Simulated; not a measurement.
## Ni: geometry relaxation (part 1 of 2)

System: Ni (slab, 8 atoms in the cell).
Method: DFT PBE+D3(BJ), scalar-relativistic, plane waves, PAW, spin-polarised.

The structure derives from an entry of the Crystallography Open Database. The input holds or restrains some coordinates. Figures and captions count atoms from 1; the log counts them from 0 in places.

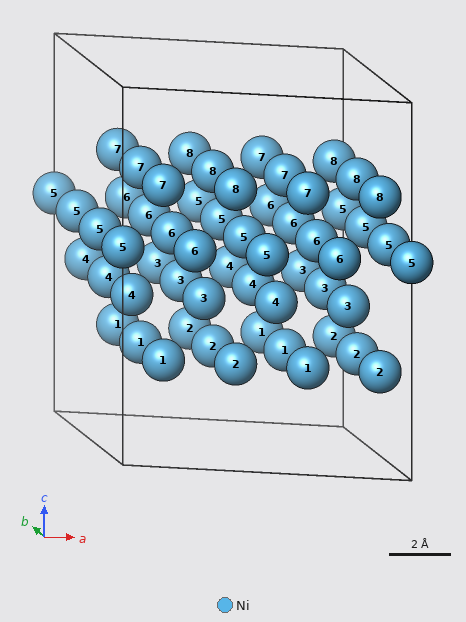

*The structure as given in the input (spheres-only view of the 2 × 3 repeat of the cell, with the vacuum cut short, seen slightly off an axis; atoms are numbered from 1 in the order of the input). An atom can appear more than once, as a periodic image.*

### Input
```yaml
crystal:
  lattice:
    - [4.9188979732, 0.0, 0.0]
    - [-1.2297244933, 2.1299453017, 0.0]
    - [0.0, 0.0, 23.0243950656]
  atoms:
    - { symbol: Ni, position: [0.3333333333, 0.3333333333, 0.3691736515], spin: 0.74 }
    - { symbol: Ni, position: [0.8333333333, 0.3333333333, 0.3691736515], spin: 0.74 }
    - { symbol: Ni, position: [0.6666666667, 0.6666666667, 0.4563912172], spin: 0.74 }
    - { symbol: Ni, position: [0.1666666667, 0.6666666667, 0.4563912172], spin: 0.74 }
    - { symbol: Ni, position: [0.0, 0.0, 0.5436087828], spin: 0.74 }
    - { symbol: Ni, position: [0.5, 0.0, 0.5436087828], spin: 0.74 }
    - { symbol: Ni, position: [0.3333333333, 0.3333333333, 0.6308263485], spin: 0.74 }
    - { symbol: Ni, position: [0.8333333333, 0.3333333333, 0.6308263485], spin: 0.74 }
basis:
  ecutwfc: 420
kpoints:
  mp_grid: { grid: [7, 13, 1] }
hamiltonian:
  xc: pbe
  dispersion: d3bj
scf:
  occupations: { method: gaussian, width: 0.1 }
output:
  forces: true
  eigenvalues: true
  populations: true
  write_density: true
  write_potential: true
  elf: true
  volumetric_format: npy
magnetization:
  spin_polarized: true
relax:
  adjacent_minimum: "off"
  f_tol: 0.03
  max_steps: 70
  constraints: [{ sites: [0, 1, 2, 3] }]
efield:
  axis: 3
  dipole_correction: true
```

Hardware: 8 threads of Arm Neoverse N1, 98 GiB of memory available, shared host.

Run as:
```bash
dft run input.yaml --threads 8 --pin off --max-ram 22528MiB --backend cpu --events-out ev --progress --plain --runs-dir out
```

### The program's output
```
Warning: crystal.symmetry: narrowed to the stabiliser of the k-point mesh — unitary ops 4 → 2; excluded 2 operations that carry a point of the 7×13×1 mesh (shift [0, 0, 0]) off the mesh (the run samples exactly the mesh kpoints.mp_grid names, as under crystal.symmetry.detect: false, and its converged state has the mesh's symmetry, not the crystal's; ε∞, the Born charges and the force constants of a linear response (`dielectric:` by the response, `phonons.method: dfpt`) are averaged over those of the crystal's operations that the state keeps within a tolerance, where `mesh_tensors`, `unaveraged_element` or `gamma_mean_max_change_ev_ang2` stands beside them; a row that `dielectric.field_direction` solves alone is averaged likewise, with nothing beside; a Γ-centred mesh of equal divisions is mapped onto itself by every operation and keeps the whole group, as does a half-shifted one under kpoints.further_shifts: images)
Engine: dft, aarch64-unknown-linux-gnu
Pseudopotentials: kind: paw
Pseudopotential: Ni, paw, valence charge 18, recommended cutoff 420 eV (normal), Ni.paw
Functional definition: PBE
  parameter kappa = 0.804
  parameter beta = 0.06672455060314922
  exchange = pbe_x(kappa = kappa, mu = beta*pi^2/3)
  correlation = pbe_c(beta = beta)
Crystal: 8 atoms, lattice volume = 241.226 Å³
Basis set: ecut = 420 eV, 4631 PW (Γ), exchange–correlation on 72×36×320 points (8 copies of the dense FFT grid, shifted against one another)
Bands: 90, of which v1, the nominal top of the filled ones, is band 72 counted from 1 (71 counted from 0)
Symmetry: 2 space group operations
k-points: 46 of 91 (time reversal used)
Non-local potential: Ni, projectors of the file, l = 0: 3, l = 1: 2, l = 2: 3, l = 3: 1
PAW form: soft (Blöchl's): semilocal exchange-correlation on the pseudo side does not see the compensation charge
PAW one-centre angular grid: Ni, 590 points (default); XC on 64 Gauss nodes
Initial density: superposition of atomic densities (neutral atoms: chi_scale 0, normalization atom)
Starting moments: Σ|m| = 5.92 μB on 8 of 8 sites
Initial wavefunctions: pseudopotential atomic-orbital guess
Functional: x = pbe(κ = 0.804, μ = 0.2195149727645171), c = pbe(β = 0.06672455060314922)
SCF iter   1: F=—  HF=-46710.512515 eV  |F-HF|=—  |Δ(HF+E_count)|=         —  Δρ=3.36e-2 (↑1.10e-2 ↓3.36e-2)  dr2=5.60e0  dr2_m=5.79e-1  M=6.233 μB ∫|m|=6.576 μB  β_m=1.00  ethr=3.10e-3  p=-0.000 e·Å  D=-4.28e-14 V/Å  ΔV_dip=0.00 eV  dr2_dipole=3.08e-10  V_vac-E_F(+/−)=7.25/7.25 eV  ⟨swp⟩=10.0  Hψ=42425  notcnv=0  defer=215
Mixer restart at iter 1: flushing history
efield: sawtooth ramp at fractional position 0.9500 (placed from the atoms, in the widest stretch of the axis that holds none; the zero of the levels goes with the place), width 0.1000; the density the first Hamiltonian is built on has a dipole p = -0.000 e·Å; the dipole correction subtracts the counter field D = -4.28e-14 V/Å, which shifts the + side's vacuum level by +0.00 eV against the − side's; the planar-averaged density in the ramp window peaks in size at 1.2e-5 e/Å³
preconditioner: auto → LDOS  [metal: Δε(μ)=0.007 eV  Ē_g=7.412 eV  σ=0.100 eV  W_gap=0.04  n_scr=48 (ndim 8)  ℏωp=21.4 eV  f_vac=0.590  D(μ)=14.45/eV (n_scr^D=162)]
spin=Collinear: LDOS preconditioning applied to the charge; magnetization (m = ρ↑ − ρ↓) channel mixes plain (no charge-response kernel on spin).
SCF iter   2: F=—  HF=-46711.422034 eV  |F-HF|=—  |Δ(HF+E_count)|=   9.10e-1  Δρ=1.20e-2 (↑1.20e-2 ↓1.05e-2)  dr2=8.59e-1  dr2_m=8.03e-3  M=6.042 μB ∫|m|=6.693 μB  β_m=0.31  ethr=3.10e-3  p=-0.000 e·Å  D=-6.09e-6 V/Å  ΔV_dip=0.00 eV  dr2_dipole=1.92e-9  V_vac-E_F(+/−)=6.39/6.39 eV  ⟨swp⟩=2.2  Hψ=13591  notcnv=0  defer=822
density mixer auto → msr1: a metal under ldos (density of states about μ 3.65 of a free-electron gas's, 48 screened modes)
SCF iter   3: F=—  HF=-46714.221377 eV  |F-HF|=—  |Δ(HF+E_count)|=    2.80e0  Δρ=6.21e-3 (↑5.48e-3 ↓6.21e-3)  dr2=2.10e-1  dr2_m=4.92e-3  M=5.973 μB ∫|m|=6.664 μB  β_m=0.49  ethr=5.97e-4  p=-0.000 e·Å  D=-4.61e-6 V/Å  ΔV_dip=0.00 eV  dr2_dipole=1.74e-11  V_vac-E_F(+/−)=5.93/5.93 eV  ⟨swp⟩=2.7  Hψ=13210  notcnv=0  defer=831
SCF iter   4: F=—  HF=-46717.235121 eV  |F-HF|=—  |Δ(HF+E_count)|=         —  Δρ=9.14e-3 (↑2.91e-3 ↓9.14e-3)  dr2=2.02e-1  dr2_m=2.92e-2  M=5.598 μB ∫|m|=6.392 μB  β_m=0.49  ethr=1.46e-4  p=-0.000 e·Å  D=-1.58e-6 V/Å  ΔV_dip=0.00 eV  dr2_dipole=1.81e-11  V_vac-E_F(+/−)=5.43/5.43 eV  ⟨swp⟩=2.5  Hψ=16630  notcnv=0  defer=841
SCF iter   5: F=—  HF=-46717.826349 eV  |F-HF|=—  |Δ(HF+E_count)|=   5.91e-1  Δρ=6.42e-3 (↑1.88e-3 ↓6.42e-3)  dr2=9.42e-2  dr2_m=1.74e-2  M=5.435 μB ∫|m|=6.231 μB  β_m=0.75  ethr=1.40e-4  p=-0.000 e·Å  D=-7.73e-7 V/Å  ΔV_dip=0.00 eV  dr2_dipole=5.04e-12  V_vac-E_F(+/−)=5.31/5.31 eV  ⟨swp⟩=2.0  Hψ=12607  notcnv=0  defer=843
SCF iter   6: F=—  HF=-46718.051224 eV  |F-HF|=—  |Δ(HF+E_count)|=   2.25e-1  Δρ=2.21e-3 (↑1.45e-3 ↓2.21e-3)  dr2=1.77e-2  dr2_m=1.34e-3  M=5.278 μB ∫|m|=6.067 μB  β_m=0.75  ethr=6.54e-5  p=0.000 e·Å  D=2.40e-6 V/Å  ΔV_dip=-0.00 eV  dr2_dipole=7.56e-10  V_vac-E_F(+/−)=5.18/5.18 eV  ⟨swp⟩=2.1  Hψ=13727  notcnv=0  defer=855
SCF iter   7: F=—  HF=-46718.044784 eV  |F-HF|=—  |Δ(HF+E_count)|=   6.44e-3  Δρ=2.59e-3 (↑1.28e-3 ↓2.59e-3)  dr2=1.82e-2  dr2_m=1.89e-3  M=5.264 μB ∫|m|=6.060 μB  β_m=0.66  ethr=1.23e-5  p=-0.000 e·Å  D=-2.05e-6 V/Å  ΔV_dip=0.00 eV  dr2_dipole=2.26e-9  V_vac-E_F(+/−)=5.09/5.09 eV  ⟨swp⟩=3.0  Hψ=17411  notcnv=0  defer=862
SCF iter   8: F=—  HF=-46718.047902 eV  |F-HF|=—  |Δ(HF+E_count)|=   3.12e-3  Δρ=9.99e-4 (↑3.00e-4 ↓9.99e-4)  dr2=2.17e-3  dr2_m=3.35e-4  M=5.272 μB ∫|m|=6.073 μB  β_m=0.71  ethr=1.23e-5  p=0.000 e·Å  D=5.22e-7 V/Å  ΔV_dip=-0.00 eV  dr2_dipole=2.13e-9  V_vac-E_F(+/−)=5.11/5.11 eV  ⟨swp⟩=2.0  Hψ=11871  notcnv=0  defer=858
SCF iter   9: F=—  HF=-46718.048916 eV  |F-HF|=—  |Δ(HF+E_count)|=   1.01e-3  Δρ=2.13e-4 (↑1.16e-4 ↓2.13e-4)  dr2=1.60e-4  dr2_m=2.15e-5  M=5.278 μB ∫|m|=6.083 μB  β_m=0.65  ethr=1.51e-6  p=-0.000 e·Å  D=-9.85e-7 V/Å  ΔV_dip=0.00 eV  dr2_dipole=7.02e-8  V_vac-E_F(+/−)=5.11/5.11 eV  ⟨swp⟩=2.5  Hψ=15296  notcnv=0  defer=859
SCF iter  10: F=—  HF=-46718.048947 eV  |F-HF|=—  |Δ(HF+E_count)|=   3.04e-5  Δρ=7.13e-5 (↑4.94e-5 ↓7.13e-5)  dr2=1.47e-5  dr2_m=3.03e-6  M=5.279 μB ∫|m|=6.086 μB  β_m=0.82  ethr=1.11e-7  p=0.000 e·Å  D=5.98e-7 V/Å  ΔV_dip=-0.00 eV  dr2_dipole=4.54e-7  V_vac-E_F(+/−)=5.11/5.11 eV  ⟨swp⟩=2.3  Hψ=14477  notcnv=0  defer=859
SCF iter  11: F=—  HF=-46718.048960 eV  |F-HF|=—  |Δ(HF+E_count)|=   1.35e-5  Δρ=7.25e-5 (↑1.52e-5 ↓7.25e-5)  dr2=3.84e-5  dr2_m=2.42e-6  M=5.280 μB ∫|m|=6.087 μB  β_m=0.91  ethr=1.02e-8  p=-0.000 e·Å  D=-1.99e-7 V/Å  ΔV_dip=0.00 eV  dr2_dipole=8.54e-6  V_vac-E_F(+/−)=5.11/5.11 eV  ⟨swp⟩=2.1  Hψ=13016  notcnv=0  defer=859
SCF iter  12: F=-46718.048958 eV  HF=-46718.048960 eV  |F-HF|=2.35e-6  |Δ(HF+E_count)|=   2.12e-7  Δρ=2.42e-5 (↑5.21e-6 ↓2.42e-5)  dr2=2.58e-6  dr2_m=2.79e-7  M=5.280 μB ∫|m|=6.087 μB  ethr=1.02e-8  p=0.000 e·Å  D=4.49e-6 V/Å  ΔV_dip=-0.00 eV  dr2_dipole=8.54e-9  V_vac-E_F(+/−)=5.11/5.11 eV  ⟨swp⟩=20.9  Hψ=82660  notcnv=0
SCF 1 converged in 12 iterations: F = -46718.048958 eV  dr2 = 2.58e-6
  greatest PAW one-centre occupation: 1.001 electrons in one spin orbital (limit 2), on the Ni atom at site 7 (counted from 0), in its partial waves of l = 1
relax step   1: F+E_penalty+E_count = -46718.04895780 eV  Δ(F+E_penalty+E_count) = +0.000e0 eV  max|allowed force component| = 9.380e-3 eV/Å  Δτ_max = 0.0000 Å  (12 SCF iters, dr2 threshold 2.25e-5 eV, accepted)
Initial density: handed on by an earlier stage of this run
Starting moments: Σ|m| = 5.92 μB on 8 of 8 sites; this step starts from the density that it was given
Initial wavefunctions: those handed on with the density
iter 1 solved again at ethr=2.05e-10 eV; its pass at ethr=3.10e-3 eV (dr2=2.95e-7 eV) is discarded
SCF iter   1: F=—  HF=-46718.048960 eV  |F-HF|=—  |Δ(HF+E_count)|=         —  Δρ=1.05e-5 (↑5.88e-6 ↓1.05e-5)  dr2=2.95e-7  dr2_m=7.24e-8  M=5.280 μB ∫|m|=6.087 μB  β_m=1.00  ethr=2.05e-10  p=0.000 e·Å  D=4.49e-6 V/Å  ΔV_dip=-0.00 eV  dr2_dipole=1.49e-8  V_vac-E_F(+/−)=5.11/5.11 eV  ⟨swp⟩=1.0  Hψ=19872  notcnv=0
efield: sawtooth ramp at fractional position 0.9500 (handed on by an earlier solve), width 0.1000; the density the first Hamiltonian is built on has a dipole p = 0.000 e·Å; the dipole correction subtracts the counter field D = 4.49e-6 V/Å, which shifts the + side's vacuum level by -0.00 eV against the − side's; the planar-averaged density in the ramp window peaks in size at 1.4e-6 e/Å³
preconditioner: auto → LDOS  [metal: Δε(μ)=0.001 eV  Ē_g=7.303 eV  σ=0.100 eV  W_gap=0.01  n_scr=20 (ndim 8)  ℏωp=21.4 eV  f_vac=0.603  D(μ)=13.39/eV (n_scr^D=144)]
spin=Collinear: LDOS preconditioning applied to the charge; magnetization (m = ρ↑ − ρ↓) channel mixes plain (no charge-response kernel on spin).
SCF iter   2: F=—  HF=-46718.048960 eV  |F-HF|=—  |Δ(HF+E_count)|=   2.74e-8  Δρ=3.88e-6 (↑1.73e-6 ↓3.88e-6)  dr2=2.99e-8  dr2_m=4.95e-9  M=5.280 μB ∫|m|=6.087 μB  β_m=0.34  ethr=2.05e-10  p=-0.000 e·Å  D=-8.41e-7 V/Å  ΔV_dip=0.00 eV  dr2_dipole=4.34e-9  V_vac-E_F(+/−)=5.11/5.11 eV  ⟨swp⟩=2.0  Hψ=11810  notcnv=0
density mixer auto → msr1: a metal under ldos (density of states about μ 3.47 of a free-electron gas's, 48 screened modes)
SCF iter   3: F=—  HF=-46718.048960 eV  |F-HF|=—  |Δ(HF+E_count)|=   4.87e-8  Δρ=3.31e-6 (↑1.29e-6 ↓3.31e-6)  dr2=8.30e-9  dr2_m=4.90e-9  M=5.280 μB ∫|m|=6.087 μB  β_m=0.67  ethr=2.07e-11  p=-0.000 e·Å  D=-3.75e-7 V/Å  ΔV_dip=0.00 eV  dr2_dipole=7.13e-10  V_vac-E_F(+/−)=5.11/5.11 eV  ⟨swp⟩=2.0  Hψ=11306  notcnv=0
SCF iter   4: F=—  HF=-46718.048960 eV  |F-HF|=—  |Δ(HF+E_count)|=   5.02e-8  Δρ=5.51e-6 (↑1.05e-6 ↓5.51e-6)  dr2=1.39e-7  dr2_m=1.33e-8  M=5.280 μB ∫|m|=6.087 μB  β_m=0.62  ethr=5.76e-12  p=-0.000 e·Å  D=-1.96e-7 V/Å  ΔV_dip=0.00 eV  dr2_dipole=6.87e-9  V_vac-E_F(+/−)=5.11/5.11 eV  ⟨swp⟩=3.1  Hψ=17539  notcnv=0
SCF iter   5: F=-46718.048960 eV  HF=-46718.048960 eV  |F-HF|=8.00e-9  |Δ(HF+E_count)|=  8.88e-10  Δρ=1.64e-6 (↑6.42e-7 ↓1.64e-6)  dr2=1.17e-8  dr2_m=1.15e-9  M=5.280 μB ∫|m|=6.087 μB  ethr=5.76e-12  p=0.000 e·Å  D=2.42e-7 V/Å  ΔV_dip=-0.00 eV  dr2_dipole=1.89e-9  V_vac-E_F(+/−)=5.11/5.11 eV  ⟨swp⟩=10.6  Hψ=61683  notcnv=0
SCF 2 converged in 5 iterations: F = -46718.048960 eV  dr2 = 1.17e-8
relax step   2: F+E_penalty+E_count = -46718.04896021 eV  Δ(F+E_penalty+E_count) = -2.402e-6 eV  max|allowed force component| = 9.344e-3 eV/Å  Δτ_max = 0.0000 Å  (5 SCF iters, accepted)
```

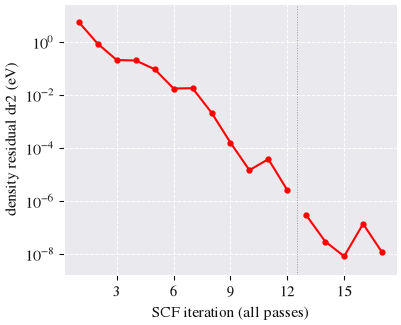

*Convergence of the self-consistent field: density residual dr2 against the SCF iteration. The dotted lines part the SCF passes of the relaxation: geometry steps, rejected trials and re-solves on a re-selected basis.*

The passes take 12 and 5 iterations.

```
WARN: The output density's exchange-correlation potential varies sharply where the density is thin. Do not read a vacuum level from v_tot or v_xc, or from such a field of the output density. On a cell that repeats whose density bears no net charge and no dipole along the vacuum's axis use v_es (v_loc + v_h of the components); under efield.dipole_correction with no amplitude use v_es + v_field, which holds any external_charges[].barrier, or the levels of the report's work_function block, which leave it out; under a non-zero efield.amplitude the vacuum is tilted and has no level; on a cell that repeats and bears such a dipole with no correction it is tilted too, and efield.dipole_correction with no amplitude gives each side of its ramp a level where efield: is served; in a cell that repeats whose density bears a net charge (total_charge, or a fill off its count) it is curved and has none; of a slab under crystal.periodic whose density bears no net charge use v_es, which has a level on each side, short of where the two are joined; of another it falls or rises all the way out and has none; of a slab beside external_charges read slab_vacuum_level instead, which it has where they leave it neutral. The grid or the basis barely resolves most such structure, and the values can differ between equally converged runs; as a rule a tighter scf.convergence.dr2_threshold does not remove it. Where the density itself ripples (under the LDA too) a higher basis.ecutwfc lessens it. The files hold the spikes' plane waves up to the density's cutoff. Files: v_tot_of_output_density and the like, and their columns of v_z.tsv (output.write_potential); v_xc_of_output_density and the like, and their columns of v_comp_z.tsv (output.write_potential_components). Measured: with its Gaussian average of σ = 0.25 Å subtracted twice, the exchange-correlation potential is over 0.1 eV at 68 of the grid points where the equally averaged density (valence and model cores) is under 1e-3 e/Å³, and 0.249 eV at the most among them, at an averaged density of 4.8e-9 e/Å³. The input density's (outcome.potential() and, of a run that writes arrays, v_tot and v_xc) is over 0.1 eV, so measured, at 6 points of its own thin density, 0.121 eV at the most. See output.write_potential in the manual, Limitations
SCF converged after 5 iterations
Magnetization: 5.2797 μB (74.6399 up, 69.3601 down)
Absolute magnetization: 6.0937 μB (∫|ρ↑−ρ↓|, with the PAW one-centre terms)
Spin contamination: 0.0769 ħ² per cell (⟨S²⟩ above its minimum at these occupations)
Per-site moments (μB) at R_I (Å): [(0.7028305791813589, 1.0145227069698233), (0.7028305791813588, 1.0145227069698233), (0.7012200569089236, 1.0145227064362858), (0.701220056908924, 1.0145227064362856), (0.7012286547687504, 1.0145227064362858), (0.7012286547687504, 1.0145227064362856), (0.7028431335368815, 1.0145227069698233), (0.7028431335368815, 1.0145227069698233)]
Free energy (F): -46718.048960 eV
Harris-Foulkes:  -46718.048960 eV  (|F-HF|=8.00e-9)
Internal energy: -46717.981981 eV  (E = F + TS)
E sigma→0 (E₀):  -46718.015470 eV
Entropy (-TS):   -0.066980 eV (-8.372 meV/atom)
Fermi energy:    3.350109 eV
Dipole field:    D = 0.000053 V/Å  (p = 0.000071 e·Å, saw-weighted, corrected)
Work function:   Φ+ = 5.1079 eV   Φ− = 5.1092 eV
Levels:          The Fermi level and band energies are counted from a zero that moves with the ramp; work functions are not
--- Per-component energies (eV) ---
  E_band       = -4398.874450
  E_kinetic    = 2256.531229
  E_local      = -325976.403845  (includes V_loc(G=0)·N_el)
  E_nonlocal   = 5091.583404
  E_hartree    = 159655.217695
  E_xc         = -675.053124
  E_vxc        = -870.101709  (∫ρ·V_xc dr)
  E_paw        = -13042.911809  (= ΣΔE_a)
  E_vpaw       = -4210.927978  (= ΣTr[D̂ρ^β])
  E_aug_tail   = 0.004444  (compensation charges beyond the density's cutoff)
  E_efield     = 0.000000  (sawtooth field / dipole correction)
  E_vefield    = 0.000000  (∫n·V_field dr)
  E_ewald      = 125975.850960
  E_disp       = -2.800934  (pairwise vdW)
  E_smearing   = -0.066980  (= −TS)
  E_closure    = 0.000000  (closes the sum)
  Σ components = -46718.048960   (vs F -46718.048960, Δ=0.00e0)
```
